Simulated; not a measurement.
Consider BN.

Space group F-43m. The cell comes from a database of computed structures, not from a measurement.

```yaml
crystal:
  lattice:
    - [3.62600, 0.00000, 0.00000]
    - [0.00000, 0.00000, -3.62600]
    - [0.00000, 3.62600, 0.00000]
  atoms:
    - { symbol: B, position: [0.50000, 0.50000, 0.00000] }
    - { symbol: B, position: [0.00000, 0.50000, 0.50000] }
    - { symbol: B, position: [0.00000, 0.00000, 0.00000] }
    - { symbol: B, position: [0.50000, 0.00000, 0.50000] }
    - { symbol: N, position: [0.75000, 0.75000, 0.25000] }
    - { symbol: N, position: [0.25000, 0.75000, 0.75000] }
    - { symbol: N, position: [0.25000, 0.25000, 0.25000] }
    - { symbol: N, position: [0.75000, 0.25000, 0.75000] }
```

Computed with DFT PBE, scalar-relativistic, plane waves, PAW.

Which states lie at the band edges, or at the Fermi level if it is a metal?

Answer. It is gapped, with a Kohn–Sham gap of 4.5 eV on the k-point mesh.
The top of the valence band: N 2p (85 %) and B 2p (15 %) by Löwdin projection on a minimal orbital set; in space N about 95 % and B little.
The bottom of the conduction band: B 2p (60 %) and N 2s (35 %) by Löwdin projection on a minimal orbital set; in space N about 90 % and B about 10 %. The two measures disagree here: the projection uses a minimal set of atomic orbitals, while the spatial cells share out diffuse density by volume.

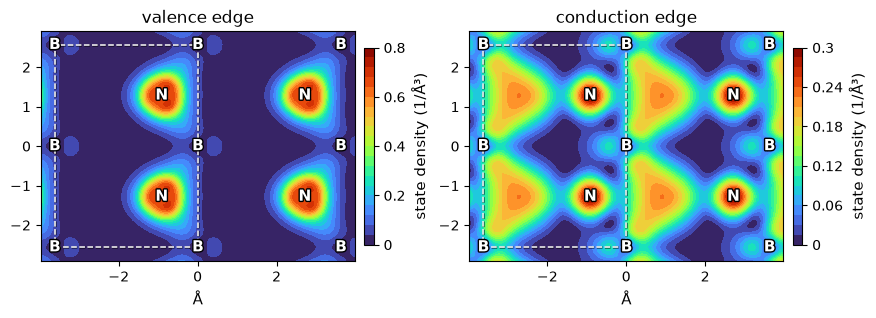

Computed densities of these states (windows −0.6 to 0.0 eV and +4.5 to +5.1 eV about the valence-band maximum) on the (110) plane of the conventional cell.

Core electrons are frozen (PAW), so the fields are smoothed inside the atomic spheres.

Of two timed runs behind this (inputs of 2 atoms), the shorter needed 0.67 s of wall time and the longer 9 s, on 2 threads of Intel Xeon 6975P-C (Granite Rapids). Launch command: `dft run input.yaml --threads 2 --pin off --max-ram 5120MiB --backend cpu --events-out ev --progress --plain --runs-dir out`. The hosts were shared, so the times are rough. The program was a development build.
